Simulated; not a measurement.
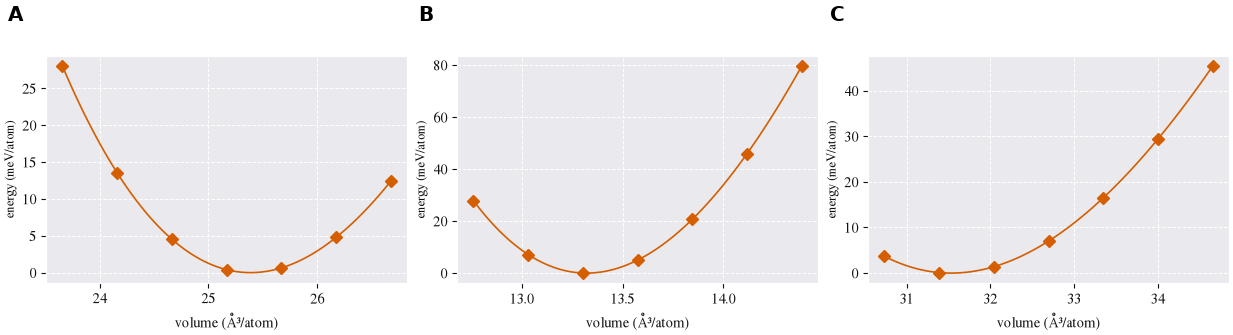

Each panel shows the energy against volume for one of these solids: InP, F-43m (No. 216); Ru, P6_3/mmc (No. 194); Te, C2/m (No. 12).

Method: all-electron LAPW DFT, no spin polarisation; energies at scaled volumes of the given cell, shape and fractions fixed, counted from the fit's minimum, third-order Birch-Murnaghan fit. Level: PBEsol.

> Which panel belongs to which solid?

A is InP (energy from 0.40 meV/atom to 28.07 meV/atom, V0 25.39 Å³/atom, B0 66.7 GPa); B is Ru (energy from 0.03 meV/atom to 79.71 meV/atom, V0 13.32 Å³/atom, B0 347 GPa); C is Te (energy from 0.11 meV/atom to 45.46 meV/atom, V0 31.53 Å³/atom, B0 56.1 GPa).

For Ru, limits of the calculation: the atomic fractions, and in a volume scan the shape, are frozen while scaling, which makes layered, chain and framework solids too stiff.

For Te, limits of the calculation: the atomic fractions, and in a volume scan the shape, are frozen while scaling, which makes layered, chain and framework solids too stiff.

Run times: 3 timed runs behind this (PBEsol equation of state; inputs of 2 to 3 atoms) needed 76 s to 2.4 min of wall time each, on 1 to 2 threads of various Arm Neoverse and Intel Xeon processors. The hosts were shared with other jobs. The program was a development build.
